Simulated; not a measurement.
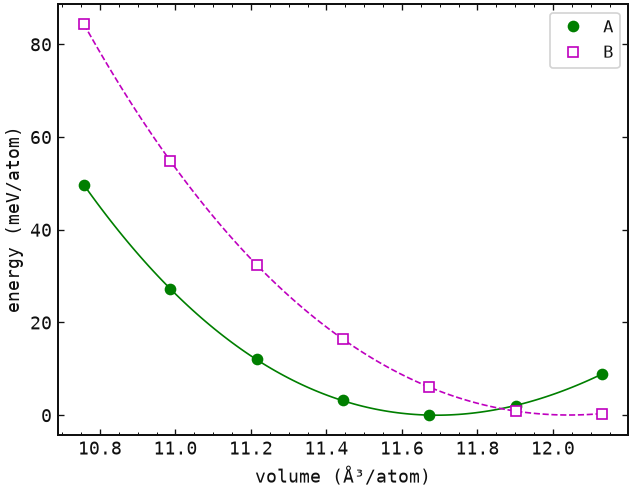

The figure compares two calculations of the energy against volume, each curve from its own zero. The first is for GaN, space group F-43m (No. 216).

The cell holds 2 atoms.

Computed with an electronic-structure code: plane-wave DFT, no spin polarisation; energies at scaled volumes of the given cell, shape and fractions fixed, counted from the fit's minimum, third-order Birch-Murnaghan fit. Level: RPBE.

| setting | value |
| --- | --- |
| k mesh | 10×10×10 |
| occupations | Fermi–Dirac |
| smearing width | 0.05 eV |
| potentials | built-in PAW |
| wave cutoff | 420 eV |
| density cutoff | 1680 eV |

In the second, the level changes from RPBE to B3LYP5. The second calculation uses k mesh 5×5×5.

Which of A and B is the second calculation, and what did the change do?

Answer. A. The equilibrium volume falls from 12.04 to 11.69 Å³/atom (−2.9 %) and the bulk modulus rises from 161 to 184 GPa (+14 %).

For RPBE, limits of the calculation: the functional was run on potentials made for another functional.

For B3LYP5, limits of the calculation: coarse k mesh; the functional was run on potentials made for another functional.

V0 and the bulk modulus come from third-order Birch–Murnaghan fits.

Wall-clock times with 2 atoms in the input: RPBE single point (7 runs), 0.74 to 0.98 s each; RPBE equation of state, 6 s; B3LYP5 single point (7 runs), 6.7 to 7.2 s each; B3LYP5 equation of state, 49 s. They ran on 2 threads of AMD EPYC 7B13 (Zen 3). The times give a sense of scale, and aren't a controlled comparison. The hosts were shared, and the program was a development build.
